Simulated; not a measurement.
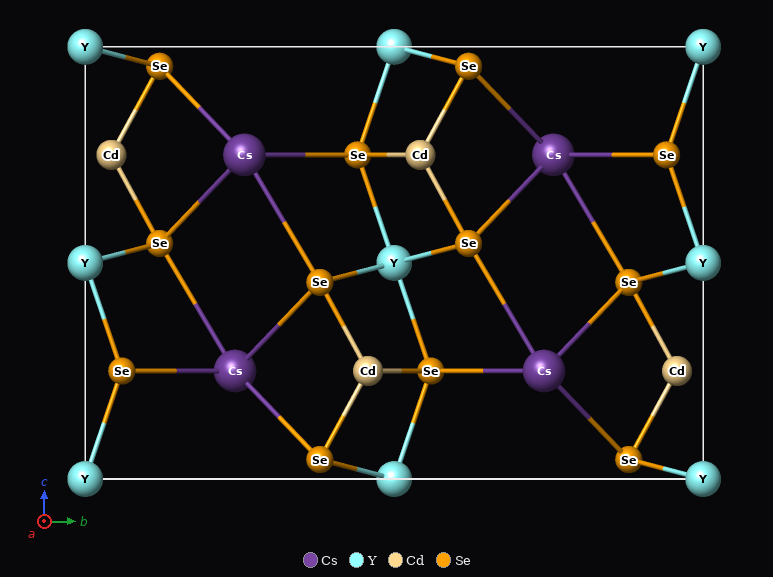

Shown here is a ball-and-stick view of the crystal, taken along the a axis. Atoms at the boundary of the conventional unit cell (the box) are drawn once for each face, edge or corner they touch.

Unit-cell dimensions: a = 4.275 Å, b = 15.956 Å, c = 11.160 Å, α = 90.00°, β = 90.00°, γ = 90.00°.

The composition is CsYCdSe3.

What lattice type does the structure have?

Base-centred orthorhombic.

What is the coordination of Y?

Each Y has six Se in an octahedral arrangement at about 2.9 Å.

What extended units do the bonds make?

With all bonds counted the structure is a three-dimensional framework. Leaving out the bonds to Cs, what remains is YCdSe3 layers parallel to (010).

Where the cell comes from: a measured structure from the Crystallography Open Database, scaled to 102.6 % of the listed volume. No relaxation was applied. It was the input of a calculation with the program.

Cost: the run behind this (12 atoms in its input) took 44 s of wall time on one thread (processor not recorded). The program was a development build.
